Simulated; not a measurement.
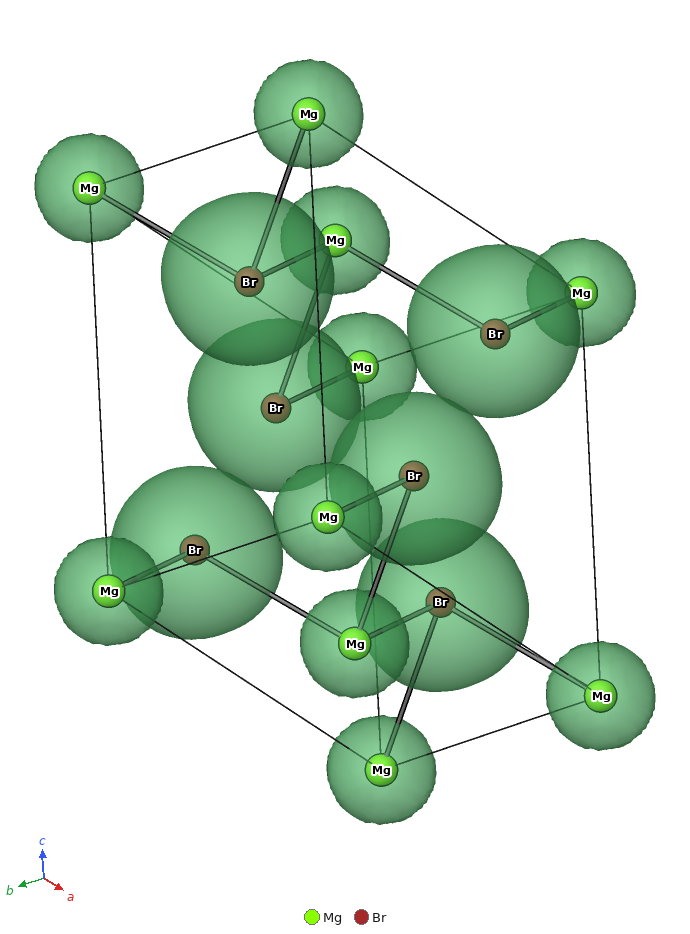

Figure 1: MgBr2. Isosurface of the valence charge density (pseudo) at 0.3 e/Å³ (green), seen at an oblique angle. Sticks mark near contacts.

Space group C2/m; changed on purpose from its base cell (strain -0.0750 x Voigt [0, 0, 0, 1, 0, 0], atoms carried along); not relaxed (largest force 0.4 eV/Å).

All numbers below come from DFT r2SCAN, scalar-relativistic, plane waves, PAW.

Core electrons are frozen (PAW), and the valence fields are smoothed inside the atomic spheres.

```
Mg Br
1.0
     0.00000    6.59912   -0.24747
    -3.81000    0.00000    0.00000
     0.00000   -0.23475    6.26000
Mg Br
2 4
Direct
  0.00000 0.00000 0.00000
  0.50000 0.50000 0.00000
  0.33333 0.00000 0.25000
  0.83333 0.50000 0.25000
  0.16667 0.50000 0.75000
  0.66667 0.00000 0.75000
```

How is the density connected at this value?

Answer. At this value the density breaks into separate islands; it holds about 75 % of the electrons treated as valence (semicore included). It bridges none of the near contacts. It is pinched off along the sampled Mg–Br (2.60 Å) and Mg–Br (2.75 Å) contacts. On the grid the lowest density along these lines, outside the cores, is 0.19 e/Å³ (Mg–Br, 2.60 Å) and 0.14 e/Å³ (Mg–Br, 2.75 Å).

Does the calculation give a band gap?

Answer. It is gapped, with a Kohn–Sham gap of 5.1 eV at the computed k-points, an upper bound to the gap of this method.

Cost: the r2SCAN single point behind this (3 atoms in its input) needed 9 s on one thread of Arm Neoverse V2, with a peak memory of 0.53 GiB. Command: `dft run input.yaml --threads 1 --pin off --max-ram 2560MiB --backend cpu --events-out ev --progress --plain --runs-dir out`. The host was shared, so the time is rough. The program was a development build.
